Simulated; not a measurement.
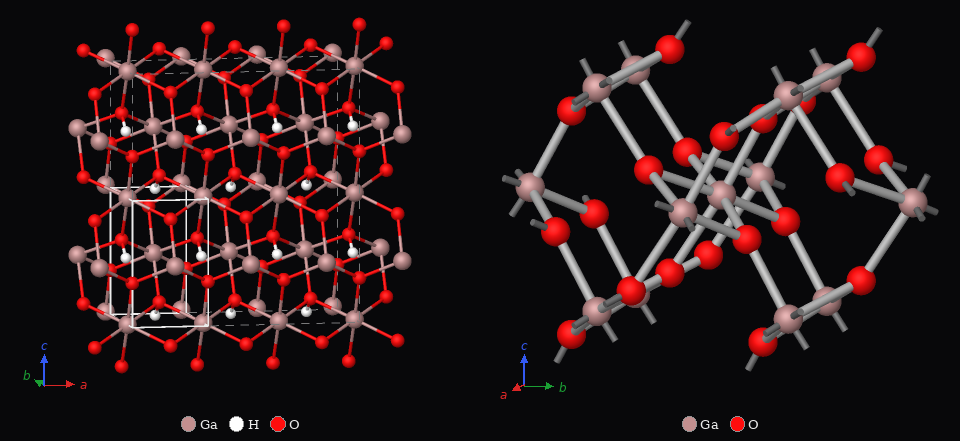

Left: the structure. Right: its underlying net. Nodes are coloured by element. Short stubs are edges that leave the cut-out.

GaHO₂ (space group Pmn2_1, No. 31): the input geometry of an electronic-structure calculation (not necessarily at equilibrium).

Bonds are taken as Ga–O below 2.4 Å and H–O below 1.2 Å; no other contact counts. Simplification: prune 0- and 1-connected atoms, fold 2-connected ones into links.

The result is a binodal (3,6)-connected, three-periodic net: O is a 3-connected node; Ga is a 6-connected node, in the ratio 2:1. H drops out. It is the rtl net, known from rutile. It is a single net, without interpenetration.

| node | links | point symbol | coordination sequence |
| --- | --- | --- | --- |
| O | 3 | 4.6^2 | 3 14 19 62 51 144 99 254 163 400 |
| Ga | 6 | 4^2.6^10.8^3 | 6 10 38 34 102 74 198 130 326 202 |

Cost: the PBEsol single point behind this (16 atoms in its input) took 0.71 s (wall time) on 4 threads (processor not recorded). The program was a development build.
